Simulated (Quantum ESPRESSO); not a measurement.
System: PdPt (space group R-3m).

Computed with Quantum ESPRESSO 7.5: plane-wave DFT, no spin polarisation; energies at scaled volumes of the given cell, shape and fractions fixed, counted from the fit's minimum, third-order Birch-Murnaghan fit. All runs: no spin polarisation.

```json
{"setting": "k mesh", "value": "11×11×11"}
{"setting": "occupations", "value": "Fermi–Dirac"}
{"setting": "smearing width", "value": "0.05 eV"}
{"setting": "wave cutoff", "value": "612.3 eV"}
{"setting": "density cutoff", "value": "4898 eV"}
```

Settings that differ: PBEsol: potentials GBRV-1.5-PBEsol; LDA: potentials GBRV-1.5-LDA.

What does the calculation give for the pressure against volume, with one curve for each functional? The cases: PBEsol; LDA.

The fitted equilibrium volumes, smallest first, are LDA 14.445, PBEsol 14.761 Å³/atom. The fitted bulk moduli, smallest first, are PBEsol 249.2, LDA 271.7 GPa. For PBEsol, the pressure falls from 10.01 GPa at volume 14.21 Å³/atom to −16.71 GPa at 16.02 Å³/atom, and changes sign near 14.74 Å³/atom. For LDA, the pressure falls from 4.10 GPa at volume 14.21 Å³/atom to −21.61 GPa at 16.02 Å³/atom, and changes sign near 14.42 Å³/atom.

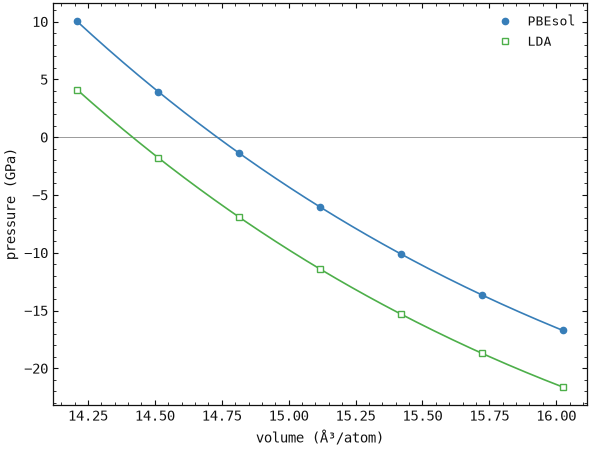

Limits of the calculation: spin-orbit coupling left out, heavy elements; the atomic fractions, and in a volume scan the shape, are frozen while scaling, which makes layered, chain and framework solids too stiff.

Wall-clock times with 2 atoms in the input: LDA single point (7 runs), 33 to 40 s each; PBEsol single point (7 runs), 31 to 37 s each; PBEsol equation of state, 4 min; LDA equation of state, 4.1 min. They ran on 2 MPI ranks of Intel Xeon 6975P-C (Granite Rapids). Launch command: `OMP_NUM_THREADS=1 mpirun -n 2 pw.x -nk 2 -in pw.in > pw.out`. This isn't a like-for-like benchmark. The hosts were shared with other jobs.
